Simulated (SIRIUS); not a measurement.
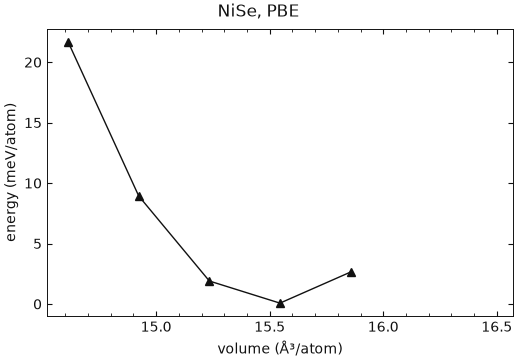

The picture above shows the energy against volume for NiSe, space group P6_3/mmc (No. 194).

The given structure:
```
CELL_PARAMETERS angstrom
3.66130 0.00000 0.00000
-1.83065 3.17078 0.00000
0.00000 0.00000 5.35620
ATOMIC_POSITIONS crystal
Se 0.66667 0.33333 0.75000
Se 0.33333 0.66667 0.25000
Ni 0.00000 0.00000 0.50000
Ni 0.00000 0.00000 0.00000
```

Method: all-electron LAPW DFT, collinear spins; energies at scaled volumes of the given cell, shape and fractions fixed, counted from the fit's minimum, third-order Birch-Murnaghan fit (SIRIUS 7.12.0). Level: PBE, collinear spin.

- k mesh: 8×8×5
- occupations: Fermi–Dirac
- smearing width: 0.05 eV
- potentials: all electron FP LAPW
- program settings: basis apw+lo standard, gk cutoff 3.86 1/bohr, pw cutoff 20 1/bohr

The points at volume 16.17 Å³/atom and 16.48 Å³/atom are left out of the plot. What values does the calculation give there?

```tsv
volume (Å³/atom)	energy (meV/atom)
16.17	9.27
16.48	19.55
```

Keep in mind: the atomic fractions, and in a volume scan the shape, are frozen while scaling, which makes layered, chain and framework solids too stiff.

Run time: the PBE equation of state behind this (4 atoms in its input) needed 24 min (wall time) on 2 threads of Arm Neoverse V2. The host was shared with other jobs, which can slow a run.
